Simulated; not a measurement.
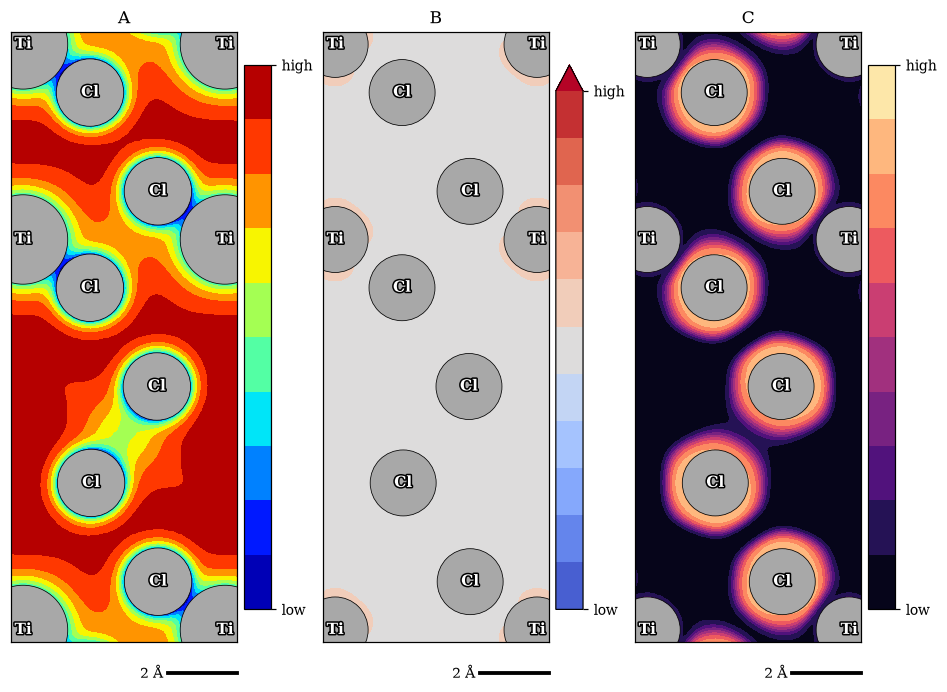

TiCl₃: 3 fields on the (100) plane of the conventional cell, with unlabelled colour scales. Grey discs cover the atomic cores.

Space group R-3; changed on purpose from its base cell (volume × 0.94, shape and atoms relaxed); spin-polarised.

Computed with DFT PBE+D3(BJ), scalar-relativistic, plane waves, PAW.

> Which field does each panel show? The fields are: electron localisation function, electrostatic potential energy of an electron and spin density.

Panel A: electrostatic potential energy of an electron (low next to the atoms, rising into the space between them). Panel B: spin density (confined to the magnetic sites and close to zero elsewhere). Panel C: electron localisation function. From the grid: Ti–Cl (2.40 Å): the ELF peaks at about 0.85 in the valence shell of Cl, 0.7 Å from its nucleus, and is about 0.40 at the midpoint.

Time and hardware: the PBE+D3(BJ) fixed-volume relaxation behind this (8 atoms in its input) needed 3.1 min on 2 threads of Intel Xeon at 2.7 GHz, with a peak memory of 0.8 GiB. The host was shared, and the program was a development build.
